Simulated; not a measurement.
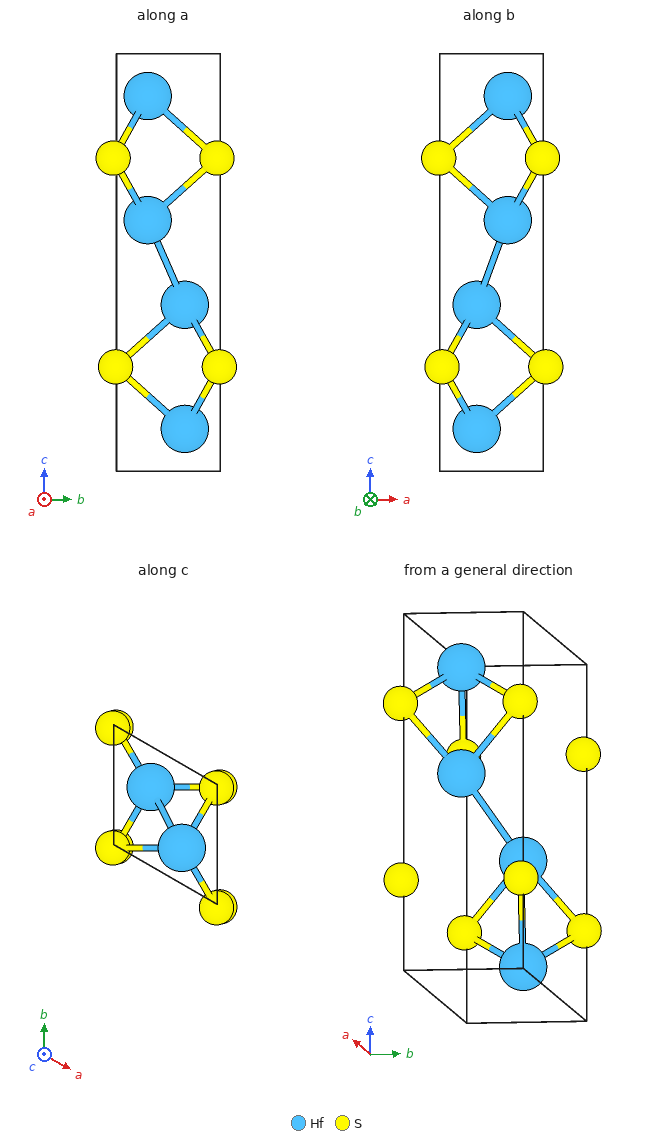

Structure drawing (ball-and-stick), viewed along the a axis, along the b axis, along the c axis and from a general direction. Lines trace the edges of the unit cell.

Formula?

Hf2S. The cell holds 4 Hf, 2 S, counting shared atoms by their share.

How far does the bonding extend?

The bonds build a three-dimensional framework.

The structure was taken from a structure listed in the Materials Project. The cell was then strained or its atoms displaced on purpose. An electronic-structure calculation with the program was run on it.

Time and hardware: the PBEsol single point behind this needed 56 s (wall time) on 2 threads of Intel Xeon 6975P-C (Granite Rapids). Shared host; development build.
